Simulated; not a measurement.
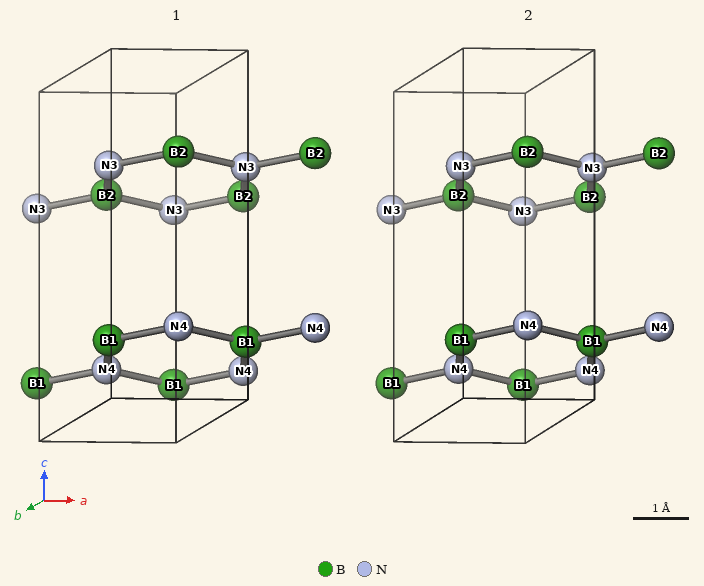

Two geometries of a crystal of BN (set up in P6_3/mmc): one is the relaxed structure, the other was perturbed away from it. A ball-and-stick model of the cell of the calculation, repeated 2 × 2 × 1 with one cell outlined, seen from a free direction.

Method: DFT r2SCAN, scalar-relativistic, plane waves, PAW. Settings: plane-wave cutoff 500 eV; k-point mesh 12 × 12 × 4; occupations gaussian; smearing width 0.02 eV; no spin polarisation.

Which one is perturbed?

Structure 2 is the perturbed one. Uniaxial strain along a, −4.0 %, is applied. The b and c axes and the atoms are relaxed. The energy rises by 41.8 meV per atom. The pressure goes from 0.0 to 12.2 GPa. The principal stresses (compression positive) are 36.8 GPa along a and none across it. The volume changes by −3.0 %, with a 2.501 → 2.401 Å (−4.0 %), b 2.501 → 2.493 Å (−0.3 %), c 6.874 → 6.887 Å (+0.2 %), γ 120.0° → 118.8°. The largest moves relative to the cell, 0.044 Å, are those of N3 and N4. N3 goes along [1 2 0]. Largest moves by element: N 0.044 Å, B 0.029 Å. Near-neighbour distances before and after: B–N 1.444 → 1.412 to 1.441 Å. The space group (tolerance 0.01 Å) goes from P6_3/mmc (No. 194) to Cmcm (No. 63).

Wall times with 4 atoms in the input, where recorded: r2SCAN single point, 4.1 s; r2SCAN cell relaxation, 88 s. They ran on one thread of Arm Neoverse V1. Launch command: `dft run input.yaml --threads 1 --pin off --max-ram 2560MiB --backend cpu --events-out ev --progress --plain --runs-dir out`. This isn't a like-for-like benchmark. The hosts were shared, so the times are rough. The program was a development build.
